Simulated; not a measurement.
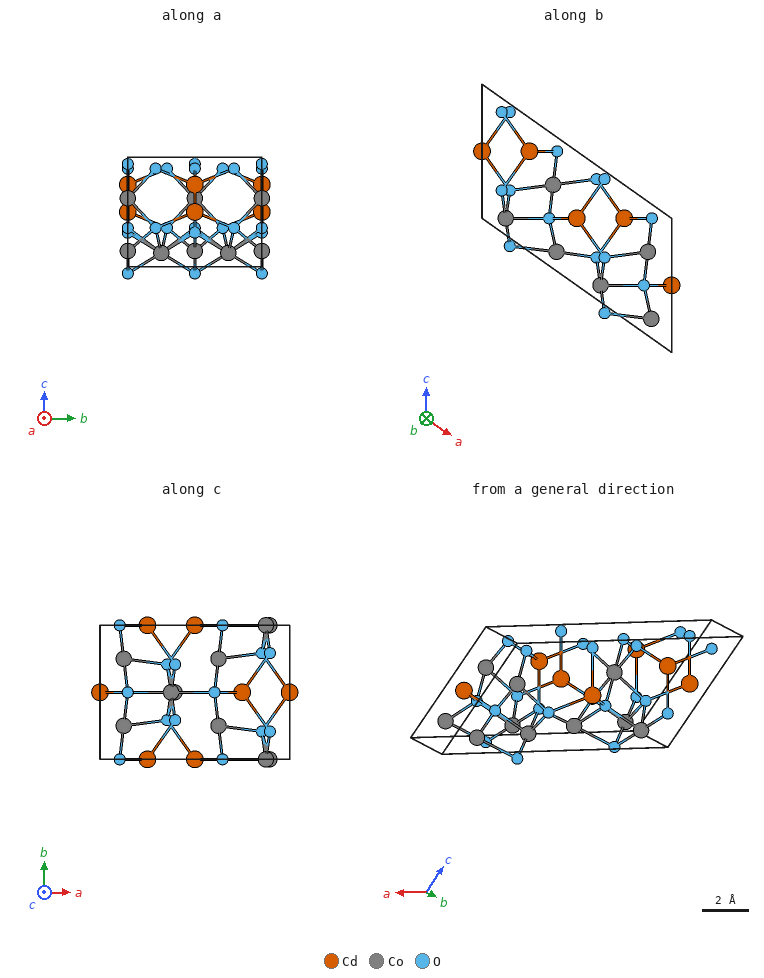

Crystal structure, ball-and-stick style, seen along the a axis, along the b axis, along the c axis and from a general direction. The frame is the conventional unit cell; atoms at its boundary are shown with their periodic copies.

Lattice: a = 10.239 Å, b = 5.911 Å, c = 5.911 Å, α = 90.00°, β = 125.26°, γ = 90.00°.

Bond cut-offs: Cd–O up to 2.67 Å, Co–O up to 2.43 Å (cut-off distances).

Formula?

CdCo2O4. The cell holds 4 Cd, 8 Co, 16 O, counting shared atoms by their share.

Give the crystal system and centring.

Base-centred monoclinic.

What is the coordination of O?

Each O has three Co and one Cd in a distorted tetrahedral arrangement (about 1.8 to 2.1 Å to Co, 2.1 Å to Cd).

Which atoms are bonded to Co?

Six O in a distorted octahedral arrangement at about 1.8 to 2.1 Å.

What do the bonds build: molecules, chains, layers or a framework?

The bonds build a three-dimensional framework.

The starting point was a structure listed in the Materials Project. The cell was then strained or its atoms displaced on purpose. A calculation with the program used it as input.

At this level of theory the cell isn't at rest (compressed, at 6 GPa and force components up to 4.2 eV/Å), so its distances can differ from those at equilibrium, the more so the softer the solid.

The PBE single point behind this (14 atoms in its input) took 91 s of wall time on 2 threads of Arm Neoverse V1, with a peak memory of 0.89 GiB. Command: `dft run input.yaml --threads 2 --pin off --max-ram 3584MiB --backend cpu --events-out ev --progress --plain --runs-dir out`. The host was shared, so the time is rough. The program was a development build.
